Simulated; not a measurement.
Run report: SrTiO3, molecular dynamics (part 3 of 3)

Continued. System: SrTiO3 (P1, 20 atoms in the cell). Method: DFT r2SCAN, scalar-relativistic, plane waves, PAW, PAW set soft_1, no spin polarisation; cutoff 500 eV, 2×2×2 k-mesh, Fermi–Dirac smearing of 0.36 eV. The structure derives from a Materials Project entry. It belongs to a series of runs on one base structure; here: dynamics from the last frame of the run before.

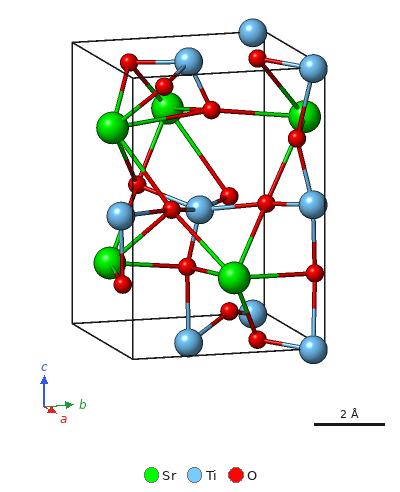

*The geometry at step 73 of the log (ball-and-stick view of the cell of the calculation, seen slightly off an axis).*

Trajectory as extended XYZ, continued:
```
20
Lattice="5.6377 0.0000 0.0000 0.0000 5.6377 0.0000 0.0000 0.0000 8.0091" Properties=species:S:1:pos:R:3:forces:R:3 step=37 time_fs=27.8 energy=-31092.32351 temperature=3221.2 pressure_GPa=3.08
Sr   -0.4696    2.9417    1.9459    1.1449  -1.5595   1.1474
Sr    2.7840    0.2542    1.9744   -0.4118  -1.8793  -0.1764
Ti    0.0436   -0.4259   -0.1167   -2.1969   2.2367   0.1762
Ti   -0.1146   -0.1600    3.8306   -1.6916   3.4325   3.2883
O     4.3119    1.7944    4.0610   -1.9210  -0.9834   0.8310
O     1.3078    1.3007   -0.0177   -0.8654  -0.9856  -0.9161
O     1.3648    1.1229    4.0908    0.7998   1.6920   0.4249
O     3.9832    1.1695   -0.1067    0.5945   1.1094  -0.0198
O    -0.2147   -0.5867    5.8973    0.7283   2.1884   3.1963
O    -0.4118   -0.0632    2.1507    0.2644   0.4510  -3.2446
Sr    2.9553    0.1445    5.8779   -0.0685  -0.2956   0.4165
Sr    0.1862    2.8630    6.0746   -1.5105  -2.4115  -0.8014
Ti    2.5628    2.7973    3.9819    3.0934   0.6450  -1.1331
Ti    2.6560    2.6940    0.0542    1.8112  -0.7284  -1.4076
O     1.3866    3.9711    0.5333   -3.1679   2.9607  -1.4686
O     3.6540    4.2685    4.0656    0.2821   1.0771  -1.8153
O     4.1468    4.1126    0.2042    1.8633   0.5225  -0.2737
O     0.9345    4.1827    3.8164    3.0900  -4.7960  -0.1822
O     2.6886    2.5869    1.9656    0.2553   0.2701   2.3229
O     2.7933    3.4536    6.2657   -2.0936  -2.9462  -0.3646
20
Lattice="5.6985 0.0000 0.0000 0.0000 5.6985 0.0000 0.0000 0.0000 8.0955" Properties=species:S:1:pos:R:3:forces:R:3 step=49 time_fs=36.8 energy=-31090.49154 temperature=2718.6 pressure_GPa=1.77
Sr   -0.4230    3.0424    2.0184    1.0542  -1.7911   0.8174
Sr    2.8060    0.2735    2.0669   -1.1232  -1.5598  -0.2003
Ti    0.0376   -0.4544   -0.0825   -1.6414   3.2698  -1.1790
Ti   -0.2598   -0.1828    3.8945    3.3031   0.2662   4.4565
O     4.2142    1.9181    4.0113    0.7314  -3.6673   0.6536
O     1.2985    1.2649   -0.1054    0.7809   0.3099  -0.5663
O     1.3494    1.2770    4.1065   -0.3961   0.0759   0.7845
O     4.1582    1.1724   -0.3553   -0.2036   2.0316   1.8547
O    -0.5036   -0.6552    5.9323    2.9989   1.6107   1.4834
O    -0.4955   -0.1122    2.2358   -0.2395   0.6926  -3.7446
Sr    3.0398    0.1561    6.0206   -1.4243  -0.4047  -0.6582
Sr    0.2277    2.8690    6.1548   -1.5323  -1.7358  -1.3428
Ti    2.6660    2.8593    3.8921   -2.0428  -1.2603  -0.4544
Ti    2.6423    2.6948   -0.0440    1.3814  -0.4661  -0.5631
O     1.3483    4.0387    0.5511   -0.9816   1.6353  -1.9374
O     3.7402    4.1671    4.1832    2.3330   4.9452  -2.3566
O     4.3638    4.2191    0.1472   -0.9670  -1.4504   0.7650
O     1.1237    4.2530    3.7087   -1.1788  -0.1249   0.7208
O     2.5488    2.5781    2.0069    1.6020   0.4116  -0.3507
O     2.8609    3.4688    6.3107   -2.4544  -2.7886   1.8172
20
Lattice="5.7592 0.0000 0.0000 0.0000 5.7592 0.0000 0.0000 0.0000 8.1818" Properties=species:S:1:pos:R:3:forces:R:3 step=61 time_fs=45.8 energy=-31090.02348 temperature=2792.7 pressure_GPa=1.28
Sr   -0.3868    3.1279    2.0831    1.3065  -1.5068   0.3919
Sr    2.8248    0.2670    2.1712   -1.4596  -1.3427  -0.2405
Ti    0.0149   -0.4270   -0.0667   -1.6779   4.0868  -0.9143
Ti   -0.3638   -0.2064    4.0265    3.0522  -0.0569  -0.0736
O     4.1559    1.8582    4.0009    1.6007  -3.4391   0.9619
O     1.3662    1.2434   -0.2444    1.2217   1.1289  -0.2979
O     1.3004    1.4502    4.1469    0.1354  -0.1352   0.8531
O     4.3184    1.2374   -0.5404   -0.1929   2.3058   2.4874
O    -0.6250   -0.6771    6.0049    4.2501   1.1225   0.1847
O    -0.5968   -0.1354    2.1718    0.9752   0.7744   0.3214
Sr    3.1126    0.1918    6.1666   -2.7025  -0.9490  -1.3576
Sr    0.2607    2.8394    6.2026   -1.6863  -0.9847  -1.2418
Ti    2.7548    2.9158    3.7807   -3.6931  -0.1683   1.0492
Ti    2.6569    2.6986   -0.1705    1.3954  -0.9876   2.5220
O     1.2643    4.2010    0.4718    1.8346  -0.7793  -1.1385
O     3.9548    4.2912    4.1703    0.6029   2.1480  -2.1208
O     4.5148    4.2433    0.1260   -2.8837  -2.3054   0.5152
O     1.2716    4.2806    3.6677   -1.8946   1.2273   1.2481
O     2.5506    2.5996    2.0388    1.4697   0.5090  -1.9874
O     2.8697    3.3935    6.4763   -1.6540  -0.6475  -1.1625
20
Lattice="5.8240 0.0000 0.0000 0.0000 5.8240 0.0000 0.0000 0.0000 8.2739" Properties=species:S:1:pos:R:3:forces:R:3 step=73 time_fs=54.8 energy=-31089.89382 temperature=2833.6 pressure_GPa=0.17
Sr   -0.3469    3.1859    2.1510    1.1622  -1.0359  -0.5893
Sr    2.8262    0.2495    2.2788   -0.9373  -1.0026  -0.5105
Ti   -0.0327   -0.3404   -0.0359   -3.3972   0.9614   0.0622
Ti   -0.4133   -0.2290    4.1532    6.7122   5.0811  -0.2711
O     4.1576    1.6989    4.0058   -0.0356  -0.6934   0.9859
O     1.4631    1.2619   -0.3999    0.5237   0.6568   0.3798
O     1.2161    1.5876    4.2146    1.4392   0.2894  -0.1379
O     4.4623    1.3821   -0.5755   -0.7481   1.0348   1.6538
O    -0.5292   -0.6814    6.1093    2.5425   1.3225  -0.5538
O    -0.6323   -0.1056    2.0912    1.7428   0.7485  -0.1001
Sr    3.1635    0.2247    6.3163   -1.6682  -1.4647  -1.1689
Sr    0.2847    2.7985    6.2267   -1.5596  -0.2312  -0.5790
Ti    2.7800    2.9895    3.6802   -2.8368  -1.1631   3.0754
Ti    2.6960    2.6782   -0.2344    2.3200  -1.0659   5.6145
O     1.2493    4.3709    0.3371    2.1200  -1.3292  -0.2341
O     4.1982    4.5601    4.0296   -5.7783  -4.9217  -1.0766
O     4.5262    4.1916    0.1054   -0.8507   0.0892   0.1656
O     1.3806    4.3262    3.7476   -0.7236   0.7422   0.5597
O     2.6768    2.6415    2.0024    0.6529   0.4348  -2.0043
O     2.7900    3.3409    6.5961   -0.6800   1.5470  -5.2698
20
Lattice="5.8940 0.0000 0.0000 0.0000 5.8940 0.0000 0.0000 0.0000 8.3732" Properties=species:S:1:pos:R:3:forces:R:3 step=86 time_fs=64.5 energy=-31090.38543 temperature=3130.0 pressure_GPa=-8.79
Sr   -0.3055    3.2334    2.2246    0.4437  -0.7013  -1.2611
Sr    2.8242    0.2217    2.3836   -0.3673  -0.5483  -0.6608
Ti   -0.1163   -0.2138    0.0010   -0.7759  -2.5620   1.1912
Ti   -0.3801   -0.1982    4.2694    2.1661   2.1363   0.8270
O     4.1470    1.5131    4.0807    0.2029   0.1452   0.4575
O     1.5725    1.3578   -0.5197   -0.5775  -0.5486   1.3588
O     1.2171    1.7404    4.3083    1.3540  -0.3130  -1.8190
O     4.5814    1.6011   -0.5090   -1.0741  -1.3431   0.7923
O    -0.2991   -0.6536    6.1856   -0.0580   1.9022  -1.9825
O    -0.5591   -0.0077    1.9463    1.6693   0.5212  -0.9536
Sr    3.2010    0.2428    6.4910   -0.7954  -2.0150  -1.3302
Sr    0.3038    2.7535    6.2441   -1.0895   0.9465   0.2396
Ti    2.7541    3.0682    3.6224   -1.7588  -1.3755   3.5287
Ti    2.7689    2.6708   -0.1985    2.7065   3.4204  -1.5436
O     1.3192    4.4833    0.1392   -0.6651   0.5248   0.5640
O     4.2071    4.6332    3.8296   -1.4229  -2.4927   0.1398
O     4.4588    4.1379    0.0840    0.6314   2.3474   0.1484
O     1.4253    4.4304    3.9291   -0.5197   0.3251  -1.0922
O     2.8480    2.6988    1.8587   -0.3253   0.2638   0.9834
O     2.6860    3.3602    6.5066    0.2559  -0.6334   0.4119
20
Lattice="5.9354 0.0000 0.0000 0.0000 5.9354 0.0000 0.0000 0.0000 8.4320" Properties=species:S:1:pos:R:3:forces:R:3 step=98 time_fs=73.5 energy=-31089.09426 temperature=3219.0 pressure_GPa=-9.72
Sr   -0.2591    3.2684    2.2678   -0.4723  -0.6319  -1.5892
Sr    2.7964    0.1935    2.4704   -0.2141  -0.0389  -1.0370
Ti   -0.2231   -0.1537    0.0167    1.4462  -2.7303   0.2843
Ti   -0.3138   -0.1451    4.3553   -0.4769   0.1953   0.5211
O     4.1478    1.3469    4.1943    1.2822  -0.3982   0.2869
O     1.6270    1.4153   -0.5061   -0.5292  -0.4548   1.3274
O     1.2616    1.8986    4.2829    0.8994  -1.0417  -2.6083
O     4.6023    1.7656   -0.3877   -0.9004  -2.4282  -0.2869
O    -0.0393   -0.5302    6.1474   -1.7510   1.7094  -2.0676
O    -0.4117    0.1157    1.7524    0.7438   0.2155   0.8985
Sr    3.2190    0.2341    6.6117   -1.0505  -1.9171  -1.1358
Sr    0.3121    2.6925    6.2331   -0.9170   1.4195   1.1835
Ti    2.6529    3.1066    3.6236    0.0658  -0.1089   2.6810
Ti    2.8630    2.7104   -0.1688    1.4283   3.0599  -2.6710
O     1.3583    4.5665   -0.0236   -1.3904   0.6466   1.0764
O     4.0987    4.5466    3.6331    1.4525  -0.7571   1.3846
O     4.3820    4.2041    0.0265    1.1358   3.3594  -0.2367
O     1.3951    4.5315    4.0670   -0.7866   0.3367  -2.2071
O     2.9824    2.7668    1.7485   -1.3330  -0.2212   3.4785
O     2.5901    3.2725    6.4208    1.3674  -0.2137   0.7170
20
Lattice="5.9541 0.0000 0.0000 0.0000 5.9541 0.0000 0.0000 0.0000 8.4586" Properties=species:S:1:pos:R:3:forces:R:3 step=110 time_fs=82.5 energy=-31088.58415 temperature=3233.9 pressure_GPa=-4.74
Sr   -0.2072    3.2828    2.2956   -1.0491  -0.6670  -1.8974
Sr    2.7433    0.1611    2.5220    0.0489   0.3344  -1.2777
Ti   -0.3221   -0.1431    0.0357    2.9802  -2.2281  -2.9487
Ti   -0.2426   -0.0726    4.4321   -1.3360   0.4211  -2.7039
O     4.1726    1.1845    4.3149    1.7331  -0.6438   0.2531
O     1.6658    1.4348   -0.3834    0.3448   0.5675   0.6156
O     1.3263    1.9784    4.1067   -2.0785  -3.0252  -0.6953
O     4.5775    1.7771   -0.2893   -0.2305  -1.9226  -1.1055
O     0.1932   -0.2836    6.0319   -1.4858   0.9555   1.7727
O    -0.2423    0.2545    1.6115    0.1747   0.4890   4.8968
Sr    3.2174    0.2029    6.6898   -1.7868  -1.4080  -0.7577
Sr    0.3126    2.6419    6.2051   -0.3386   1.0780   1.6709
Ti    2.5355    3.1299    3.6333    3.4383   2.1443   0.9347
Ti    2.9967    2.7690   -0.1965   -1.0140   1.4650  -1.3919
O     1.3235    4.6395   -0.1034   -1.2822   0.2669   0.8816
O     4.0301    4.3743    3.5138    1.7770   0.5589   1.8912
O     4.3653    4.3710   -0.0481    0.4488   2.2851  -0.2498
O     1.3162    4.6330    4.0721   -0.4340  -0.3333  -2.3817
O     3.0187    2.7798    1.8005   -1.6468  -0.4286   1.9431
O     2.5670    3.1265    6.3684    1.7368   0.0911   0.5494
```

This output came from the following input.

The input:
```yaml
accuracy: low
crystal:
  lattice:
    - [5.52233, 0.0, 0.0]
    - [0.0, 5.52233, 0.0]
    - [0.0, 0.0, 7.845264]
  atoms:
    - { symbol: Sr, position: [-0.08878975, 0.49320167, 0.23725955] }
    - { symbol: Sr, position: [0.49339185, 0.02058226, 0.22141421] }
    - { symbol: Ti, position: [0.01269725, -0.03142128, -0.00676452] }
    - { symbol: Ti, position: [0.01137236, 0.00977175, 0.47513074] }
    - { symbol: O, position: [0.75979944, 0.23263183, 0.54640451] }
    - { symbol: O, position: [0.20714413, 0.2544062, -0.0085594] }
    - { symbol: O, position: [0.29023955, 0.18859374, 0.51134532] }
    - { symbol: O, position: [0.69812224, 0.26660235, 0.02092391] }
    - { symbol: O, position: [0.09175325, -0.01993872, 0.76926383] }
    - { symbol: O, position: [-0.00304173, 0.02922675, 0.23269123] }
    - { symbol: Sr, position: [0.50320007, 0.01962635, 0.71037982] }
    - { symbol: Sr, position: [-0.00379692, 0.49961475, 0.76298396] }
    - { symbol: Ti, position: [0.46390963, 0.52011828, 0.52862124] }
    - { symbol: Ti, position: [0.4892333, 0.48876549, 0.02450744] }
    - { symbol: O, position: [0.19096205, 0.72441999, 0.03574832] }
    - { symbol: O, position: [0.692384, 0.83991973, 0.46157736] }
    - { symbol: O, position: [0.7064957, 0.75436805, 0.01118919] }
    - { symbol: O, position: [0.15739295, 0.61265142, 0.51706394] }
    - { symbol: O, position: [0.49540439, 0.49934652, 0.31509824] }
    - { symbol: O, position: [0.40720075, 0.48508812, 0.76165879] }
basis:
  ecutwfc: 500.0
kpoints:
  mp_grid: { grid: [2, 2, 2] }
hamiltonian:
  xc: r2scan
  pseudopotentials: { kind: paw, paw: { folder: soft_1 } }
scf:
  occupations: { method: fermi_dirac, width: 0.36 }
  lower_state_search: "off"
md:
  timestep: 0.75
  n_steps: 110
  ensemble: npt_langevin
  temperature: 2940.0
  initial_velocities: maxwell_boltzmann
  seed: 490511
  friction: 0.005
  pressure: 0.0
  fix_cell: [shape]
```

Launch command:
```bash
dft run input.yaml --threads 2 --pin off --max-ram 5120MiB --backend cpu --events-out ev --progress --plain --runs-dir out
```

Summary:

```json
{"quantity": "outcome", "value": "finished"}
{"quantity": "mean temperature over the second half", "value": "2959 K"}
{"quantity": "trajectory", "value": "110 steps, 82.5 fs"}
{"quantity": "ensemble", "value": "npt_langevin"}
{"quantity": "temperature in the input", "value": "2940.0 K"}
{"quantity": "time step", "value": "0.75 fs"}
{"quantity": "space group of the start (tolerance 0.01 Å)", "value": "P1 (1)"}
{"quantity": "electrons treated", "value": "160"}
{"quantity": "potential energy (free energy of the electrons) (last step)", "value": "−31088.5843 eV"}
{"quantity": "Fermi energy (last step)", "value": "8.161 eV"}
{"quantity": "pressure (without the kinetic term) (last step)", "value": "−7.72 GPa"}
{"quantity": "largest force (length of the vector) (last step)", "value": "4.924 eV/Å"}
{"quantity": "hardware", "value": "2 threads of Arm Neoverse V1, 24 GiB of memory available, shared host"}
{"quantity": "wall time", "value": "34 min (CPU time 67 min)"}
{"quantity": "peak memory", "value": "1.4 GiB"}
```

Notes:

The input asks for low accuracy. The k-point mesh may be coarse for a cell of this size, so the results may not be converged. So short a trajectory is not equilibrated. The logged temperature at the start can lie below the typed one, since it is counted over all degrees of freedom.
